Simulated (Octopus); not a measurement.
# Zr (Zirconium) (P6_3/mmc) in Octopus: reference runs

How does Zr (Zirconium) come out in PBEsol? The cell is run as given.

Program: Octopus 16.4. These are calculated values, not measurements. Logs are shortened: lines on timing, memory, paths and dates and some standing lists are left out, and cuts for length are marked.

## 1. The structure

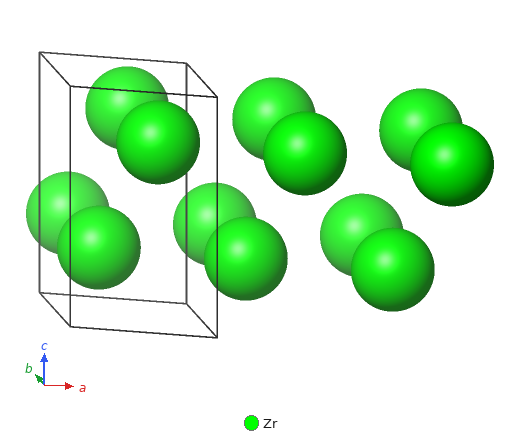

The structure, seen slightly off an axis (zirconium green).

## 2. Single point, PBEsol

inp reads:

```
CalculationMode = gs
UnitsOutput = eV_Angstrom
PeriodicDimensions = 3
ExperimentalFeatures = yes
PseudopotentialSet = pseudodojo_pbesol
%LatticeParameters
 1*angstrom | 1*angstrom | 1*angstrom
%
%LatticeVectors
 3.232 | 0 | 0
 -1.616 | 2.798994105 | 0
 0 | 0 | 5.147
%
%ReducedCoordinates
 "Zr" | 0.6666666667 | 0.3333333333 | 0.75
 "Zr" | 0.3333333333 | 0.6666666667 | 0.25
%
%Spacing
 0.14052174*angstrom | 0.14052174*angstrom | 0.13910811*angstrom
%
DerivativesOrder = 8
%KPointsGrid
 9 | 9 | 5
%
KPointsUseSymmetries = yes
XCFunctional = gga_x_pbe_sol + gga_c_pbe_sol
SmearingFunction = fermi_dirac
Smearing = 0.05*eV
ExtraStates = 10
Eigensolver = chebyshev_filter
ConvRelDens = 3e-7
MaximumIter = 120
%Output
 density | cube
 elf | cube
 potential | cube
%
```

Potentials or basis: pseudodojo_pbesol (PseudoDojo 0.4, PBEsol).

The run is started by

```bash
> OMP_NUM_THREADS=1 octopus > out.log
```

out.log:

```text
Running octopus

[... 17 lines left out ...]

****************************** Species *******************************
  Species 'Zr'
    type             : pseudopotential
    file             : 'Zr.upf'
    file format      : UPF2
    valence charge   : 12.0
    atomic number    :  40
    form on file     : kleinman-bylander
    lmax             : 2
    llocal           : -1
    projectors per l : 2
    total projectors : 6
    application form : kleinman-bylander
    orbitals         : 10
    bound orbitals   : 10

**********************************************************************

***************************** Symmetries *****************************
Space group No.  194
International: P6_3/mmc
Schoenflies: D6h^4
Info: The system has    12 symmorphic symmetries that can be used.
  Index                Rotation matrix                      Fractional translations
    1 :     1   0   0     0   1   0     0   0   1      0.000000    0.000000    0.000000
    2 :    -1   0   0     0  -1   0     0   0  -1      0.000000    0.000000    0.000000
    3 :     0   1   0    -1  -1   0     0   0   1      0.000000    0.000000    0.000000
    4 :     0  -1   0     1   1   0     0   0  -1      0.000000    0.000000    0.000000
    5 :    -1  -1   0     1   0   0     0   0   1      0.000000    0.000000    0.000000
    6 :     1   1   0    -1   0   0     0   0  -1      0.000000    0.000000    0.000000
    7 :    -1  -1   0     0   1   0     0   0  -1      0.000000    0.000000    0.000000
    8 :     1   1   0     0  -1   0     0   0   1      0.000000    0.000000    0.000000
    9 :     0   1   0     1   0   0     0   0  -1      0.000000    0.000000    0.000000
   10 :     0  -1   0    -1   0   0     0   0   1      0.000000    0.000000    0.000000
   11 :     1   0   0    -1  -1   0     0   0  -1      0.000000    0.000000    0.000000
   12 :    -1   0   0     1   1   0     0   0   1      0.000000    0.000000    0.000000
[... 264 lines left out ...]
      1       2      -38.989507    2.000000   ( 5.0E-07)
      1       3      -38.988756    2.000000   ( 4.4E-07)
      1       5      -38.974733    2.000000   ( 1.2E-06)
      1       6      -38.974733    2.000000   ( 6.7E-07)
      1       4      -38.962542    2.000000   ( 1.5E-06)
      1       8      -38.950454    2.000000   ( 2.2E-06)
      1       7      -38.949325    2.000000   ( 8.5E-05)
[... 23 lines left out ...]
     22      26       22.576240    0.000000   ( 1.4E-01)
     22      24       22.761687    0.000000   ( 1.4E-01)
     22       8       22.832321    0.000000   ( 1.2E-01)
     22      23       22.853151    0.000000   ( 1.2E-01)
     22      11       22.976581    0.000000   ( 1.4E-01)
     22       7       23.170590    0.000000   ( 1.3E-01)
     22      47       23.435587    0.000000   ( 1.3E-01)
     22      20       23.508736    0.000000   ( 1.5E-01)

Density of states:

------------------------%---------------------------------------------
------------------------%---------------------------------------------
------------------------%---------------------------------------------
------------------------%---------------------------------------------
------------------------%---------------------------------------------
------------------------%---------------------------------------------
%-----------------------%---------------------------------------------
%-----------------------%%--------------------------%-%%---%----------
%-----------------------%%------------------------%%%%%%--%%----------
%-----------------------%%------------------------%%%%%%%%%%%%-%%%%%--
                                                     ^

Fermi energy =     9.162141 eV

**********************************************************************

*********************** SCF CYCLE ITER #    2 ************************
 etot  = -2.74175486E+03 abs_ev   =  6.35E+00 rel_ev   =  2.06E-02
 ediff =        3.37E-01 abs_dens =  1.02E-01 rel_dens =  4.27E-03
Matrix vector products: 1250
Converged eigenvectors: 0
[... 127 lines left out ...]
*********************** SCF CYCLE ITER #   13 ************************
 etot  = -2.75361021E+03 abs_ev   =  1.98E-04 rel_ev   =  6.27E-07
 ediff =        9.16E-06 abs_dens =  1.81E-06 rel_dens =  7.55E-08
Matrix vector products: 1250
Converged eigenvectors: 0

#  State  KPoint  Eigenvalue [eV]  Occupation    Error
      1       1      -39.857894    2.000000   ( 2.5E-07)
      1       2      -39.843948    2.000000   ( 2.5E-07)
      1       3      -39.843209    2.000000   ( 2.5E-07)
      1       6      -39.830023    2.000000   ( 2.5E-07)
      1       5      -39.830023    2.000000   ( 2.5E-07)
      1       4      -39.818592    2.000000   ( 1.5E-07)
      1       8      -39.807227    2.000000   ( 1.5E-07)
      1       7      -39.806138    2.000000   ( 2.5E-07)
[... 23 lines left out ...]
     22      14       21.330363    0.000000   ( 7.2E-02)
     22       8       21.355905    0.000000   ( 4.3E-02)
     22       7       21.361341    0.000000   ( 3.0E-02)
     22      20       21.441601    0.000000   ( 7.0E-02)
     22      11       21.503285    0.000000   ( 5.9E-02)
     22       4       21.531908    0.000000   ( 7.5E-02)
     22      23       21.618295    0.000000   ( 5.3E-02)
     22      24       21.792138    0.000000   ( 6.2E-02)

Density of states:

-------------------------%--------------------------------------------
-------------------------%--------------------------------------------
-------------------------%--------------------------------------------
-------------------------%--------------------------------------------
-------------------------%--------------------------------------------
%------------------------%--------------------------------------------
%-----------------------%%-----------------------------%----%---------
%-----------------------%%---------------------------%-%%---%---------
%-----------------------%%--------------------------%%%%%%-%%----%----
%-----------------------%%-------------------------%%%%%%%%%%%%-%%%%--
                                                       ^

Fermi energy =     8.899692 eV

**********************************************************************

Info: SCF converged in   13 iterations

** Warning:
**   Some of the states are not fully converged!

Info: Number of matrix-vector products:      16250
Info: Writing output to static/

Info: Finished writing information to 'restart/gs'.

Octopus emitted 18 warnings.
```

Wall time 6.2 min (1 thread of Intel Xeon Platinum 8259CL at 2.50GHz (Skylake/Cascade Lake), shared host); peak memory 1.2 GiB.

What came out:

```yaml
Free_energy: -2753.6268 eV
Band_gap_on_the_k_mesh: none (metal or under the smearing width)
```

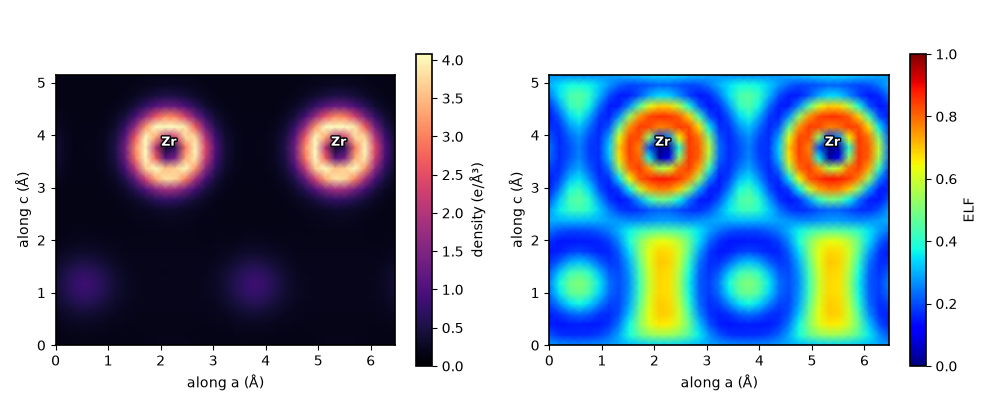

Density (left) and ELF (right) in the ac plane at y = 0.333 (fractional), which holds Zr. Only atoms in the plane are labelled. Both are smooth pseudo-fields of the valence electrons: close to the nuclei they are not physical.

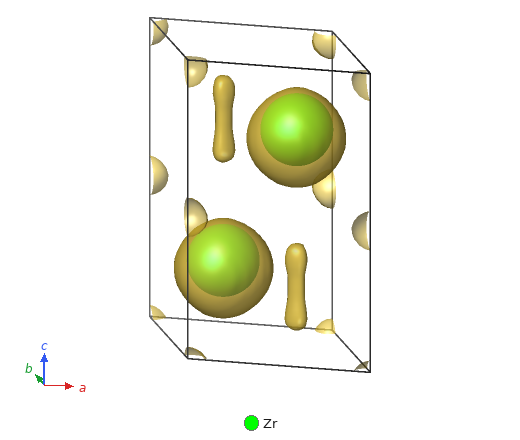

Surface of ELF = 0.67, just under the lower of the main maxima, in one cell; it is cut at the cell's faces.

Maxima of ELF: 0.73 between the atoms, 2.2 Å from Zr.
